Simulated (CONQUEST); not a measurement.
# ZnSe: geometry relaxation (part 2 of 2)

ZnSe (4 atoms in the cell); Kohn-Sham DFT of a periodic cell, PW91, PseudoDojo NC PBE (CONQUEST 1.3); 4×4×3 k-mesh, methfessel-paxton of 0.2 eV. The structure derives from an entry of the Crystallography Open Database. The run did not end well.

### Trajectory as extended XYZ (Å, eV, eV/Å), 13 frames, from step=0 to step=12
```
4
Lattice="4.0076 0.0000 0.0000 0.0000 4.0076 0.0000 0.0000 0.0000 5.6676" Properties=species:S:1:pos:R:3:forces:R:3 step=0 energy=-17984.45654
Se    0.0240    2.0310    1.4366   -0.5410  -0.1368  -0.4015
Se    2.0278    0.0272    4.2704   -0.5410  -0.1368  -0.4015
Zn    1.9709    2.0180    2.8001    0.6939  -0.0743   0.4505
Zn    3.9747    0.0142    5.6339    0.6939  -0.0743   0.4505
4
Lattice="4.0076 0.0000 0.0000 0.0000 4.0076 0.0000 0.0000 0.0000 5.6676" Properties=species:S:1:pos:R:3:forces:R:3 step=1 energy=-17984.47853
Se    0.0185    2.0296    1.4325   -1.6560  -0.4361  -1.5548
Se    2.0223    0.0258    4.2663   -1.6560  -0.4361  -1.5548
Zn    1.9781    2.0172    2.8047    1.2562   0.0812   1.1027
Zn    3.9819    0.0134    5.6385    1.2562   0.0812   1.1027
4
Lattice="4.0076 0.0000 0.0000 0.0000 4.0076 0.0000 0.0000 0.0000 5.6676" Properties=species:S:1:pos:R:3:forces:R:3 step=2 energy=-17984.49352
Se    0.0105    2.0274    1.4233   -1.2836  -0.3144  -1.1063
Se    2.0143    0.0236    4.2571   -1.2836  -0.3144  -1.1063
Zn    1.9793    2.0193    2.8085    1.0102  -0.0139   0.7976
Zn    3.9831    0.0155    5.6423    1.0102  -0.0139   0.7976
4
Lattice="4.0076 0.0000 0.0000 0.0000 4.0076 0.0000 0.0000 0.0000 5.6676" Properties=species:S:1:pos:R:3:forces:R:3 step=3 energy=-17984.50426
Se    0.0045    2.0260    1.4184   -0.8965  -0.2850  -0.8262
Se    2.0083    0.0222    4.2522   -0.8965  -0.2850  -0.8262
Zn    1.9834    2.0191    2.8115    0.7560  -0.0353   0.6083
Zn    3.9872    0.0153    5.6453    0.7560  -0.0353   0.6083
4
Lattice="4.0076 0.0000 0.0000 0.0000 4.0076 0.0000 0.0000 0.0000 5.6676" Properties=species:S:1:pos:R:3:forces:R:3 step=4 energy=-17984.50848
Se    0.0038    2.0255    1.4199   -0.7086  -0.3536  -0.8339
Se    2.0076    0.0217    4.2537   -0.7086  -0.3536  -0.8339
Zn    1.9879    2.0164    2.8125    0.6120   0.0258   0.6159
Zn    3.9917    0.0126    5.6463    0.6120   0.0258   0.6159
4
Lattice="4.0076 0.0000 0.0000 0.0000 4.0076 0.0000 0.0000 0.0000 5.6676" Properties=species:S:1:pos:R:3:forces:R:3 step=5 energy=-17984.51401
Se    0.0080    2.0163    1.4177   -0.7333  -0.2520  -0.6728
Se    2.0118    0.0125    4.2515   -0.7333  -0.2520  -0.6728
Zn    1.9917    2.0098    2.8152    0.5845   0.0478   0.5156
Zn    3.9955    0.0060    5.6490    0.5845   0.0478   0.5156
4
Lattice="4.0076 0.0000 0.0000 0.0000 4.0076 0.0000 0.0000 0.0000 5.6676" Properties=species:S:1:pos:R:3:forces:R:3 step=6 energy=-17984.51837
Se    0.0136    2.0046    1.4195   -0.5771  -0.2044  -0.5920
Se    2.0174    0.0008    4.2533   -0.5771  -0.2044  -0.5920
Zn    2.0022    1.9985    2.8190    0.3474   0.1901   0.4577
Zn    4.0060    4.0023    5.6528    0.3474   0.1901   0.4577
4
Lattice="4.0076 0.0000 0.0000 0.0000 4.0076 0.0000 0.0000 0.0000 5.6676" Properties=species:S:1:pos:R:3:forces:R:3 step=7 energy=-17984.52384
Se    0.0052    2.0021    1.4066   -0.1803  -0.0386   0.0453
Se    2.0090    4.0059    4.2404   -0.1803  -0.0386   0.0453
Zn    2.0042    2.0008    2.8251    0.0906   0.0700   0.0235
Zn    0.0004    4.0046    5.6589    0.0906   0.0700   0.0235
4
Lattice="4.0076 0.0000 0.0000 0.0000 4.0076 0.0000 0.0000 0.0000 5.6676" Properties=species:S:1:pos:R:3:forces:R:3 step=8 energy=-17984.52411
Se    0.0021    2.0013    1.4071   -0.0539   0.0329   0.0146
Se    2.0059    4.0051    4.2409   -0.0539   0.0329   0.0146
Zn    2.0045    2.0020    2.8247    0.0171   0.0114   0.0448
Zn    0.0007    4.0058    5.6585    0.0171   0.0114   0.0448
4
Lattice="4.0076 0.0000 0.0000 0.0000 4.0076 0.0000 0.0000 0.0000 5.6676" Properties=species:S:1:pos:R:3:forces:R:3 step=9 energy=-17984.52422
Se    0.0012    2.0020    1.4074   -0.0139   0.0134   0.0251
Se    2.0050    4.0058    4.2412   -0.0139   0.0134   0.0251
Zn    2.0047    2.0022    2.8253   -0.0079   0.0189   0.0347
Zn    0.0009    4.0060    5.6591   -0.0079   0.0189   0.0347
4
Lattice="4.0076 0.0000 0.0000 0.0000 4.0076 0.0000 0.0000 0.0000 5.6676" Properties=species:S:1:pos:R:3:forces:R:3 step=10 energy=-17984.52437
Se    4.0071    2.0024    1.4093    0.0005   0.0079   0.0412
Se    2.0033    4.0062    4.2431    0.0005   0.0079   0.0412
Zn    2.0033    2.0025    2.8276    0.0071   0.0155   0.0050
Zn    4.0071    4.0063    5.6614    0.0071   0.0155   0.0050
4
Lattice="4.0076 0.0000 0.0000 0.0000 4.0076 0.0000 0.0000 0.0000 5.6676" Properties=species:S:1:pos:R:3:forces:R:3 step=11 energy=-17984.52437
Se    4.0071    2.0025    1.4097    0.0027   0.0104   0.0285
Se    2.0033    4.0063    4.2435    0.0027   0.0104   0.0285
Zn    2.0034    2.0027    2.8276    0.0049   0.0115   0.0128
Zn    4.0072    4.0065    5.6614    0.0049   0.0115   0.0128
4
Lattice="4.0076 0.0000 0.0000 0.0000 4.0076 0.0000 0.0000 0.0000 5.6676" Properties=species:S:1:pos:R:3:forces:R:3 step=12 energy=-17984.52438
Se    4.0072    2.0026    1.4100    0.0029   0.0100   0.0265
Se    2.0034    4.0064    4.2438    0.0029   0.0100   0.0265
Zn    2.0034    2.0028    2.8278    0.0041   0.0102   0.0136
Zn    4.0072    4.0066    5.6616    0.0041   0.0102   0.0136
```

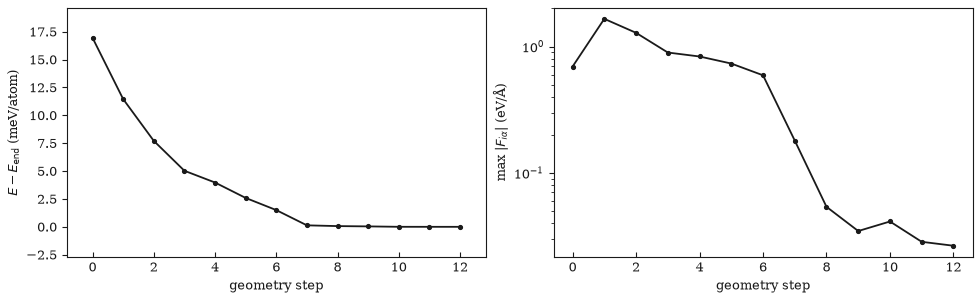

Fig. 1: Progress of the relaxation, step by step (steps are counted from 0).

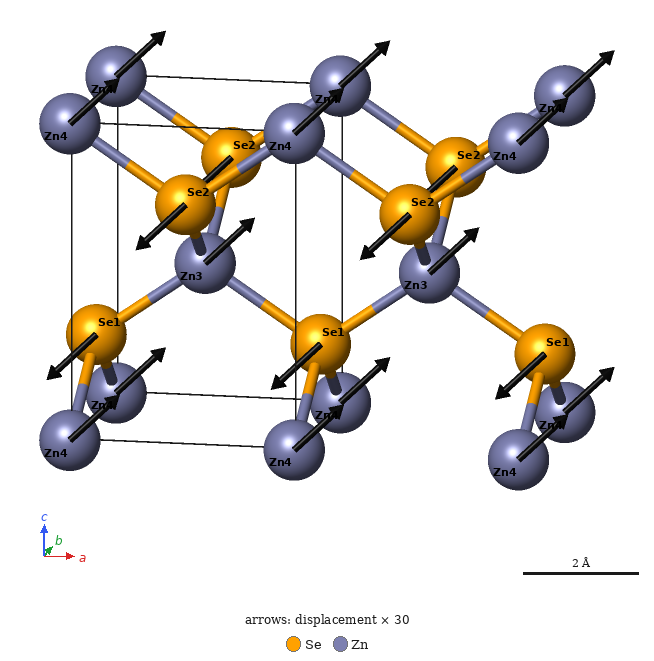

Fig. 2: The starting structure with the displacements as black arrows, magnified 30 times (ball-and-stick view of the cell of the calculation, repeated 2 × 1 × 1, seen slightly off an axis). The run failed before the relaxation converged. The largest moves, 0.040 Å, are those of Se1, Se2, Zn3 and Zn4. Largest moves by element: Zn 0.040 Å, Se 0.040 Å. The cell stays as it was. Among the contacts that change: Se1–Zn3 2.377 → 2.455 Å, Se1–Zn4 2.497 → 2.453 Å. Among the angles that change: Zn4–Se1–Zn4 107.4° → 109.5°, Se2–Zn3–Se2 107.4° → 109.5°, Zn3–Se1–Zn3 111.5° → 109.4°. The space group (tolerance 0.01 Å) goes from Cm (No. 8) to F-43m (No. 216). Over 12 geometry steps the energy falls by 17.0 meV per atom. The largest force component goes from 0.69 to 0.027 eV/Å. (Atoms are counted from 1 in the order of the input.)

The run was set up as follows.

### Input
```
IO.Title ZnSe
IO.Coordinates coords.dat
IO.FractionalAtomicCoords T
IO.Iprint 2
IO.Iprint_init 1
General.NumberOfSpecies 2
General.PseudopotentialType hamann
General.FunctionalType -109134
General.DifferentFunctional T
AtomMove.TypeOfRun sqnm
AtomMove.FullStress T
Grid.GridCutoff 100
DM.SolutionMethod diagon
Diag.MPMesh T
Diag.GammaCentred T
Diag.MPMeshX 4
Diag.MPMeshY 4
Diag.MPMeshZ 3
Diag.kT 0.00734986
minE.SCTolerance 1e-6
Diag.SmearingType 1
Diag.MPOrder 1
SC.MaxIters 100
IO.AtomChargeOutput T
SC.AbsResidual T
AtomMove.NumSteps 30
AtomMove.WriteExtXYZ T
AtomMove.OutputFreq 1
AtomMove.WriteXSF F
AtomMove.MaxForceTol 5e-4
IO.DumpChargeDensity T
IO.DumpTotPot T
%block ChemicalSpeciesLabel
1 78.960 Se
2 65.390 Zn
%endblock
```

Launch command:
```bash
Conquest
```

### What the run reported

| quantity | value |
| --- | --- |
| outcome | ended with an error |
| space group (tolerance 0.01 Å) | Cm (8) → F-43m (216) |
| final volume | 91.03 Å³ |
| final cell | a = 4.008 Å, b = 4.008 Å, c = 5.668 Å, α = 90.00°, β = 90.00°, γ = 90.00° |
| hardware | 1 thread of AMD EPYC (Zen 3), 192 GiB of memory available, shared host |

### What went wrong

Settings chosen away from the usual ones: SC.AbsResidual set to T. The run ended with an error. Further notes kept with the run: Error: Failed to reduce energy in backtrack_linemin.  Final step size:       0.000000000050; read_and_write: Functional in input file differs to pseudopotential but proceeding: -109134 101; single_step:: Electronic structure dE is similar to atom movement dE; increase tolerance -0.000000431102 -0.000000136485; back_lm:: Electronic structure dE is similar to atom movement dE; increase tolerance -0.000000270278 0.000000333544; back_lm:: Electronic structure dE is similar to atom movement dE; increase tolerance -0.000000255423 0.000000356741. Points of doubt noted for this run: potential of other functional; small atomic basis.
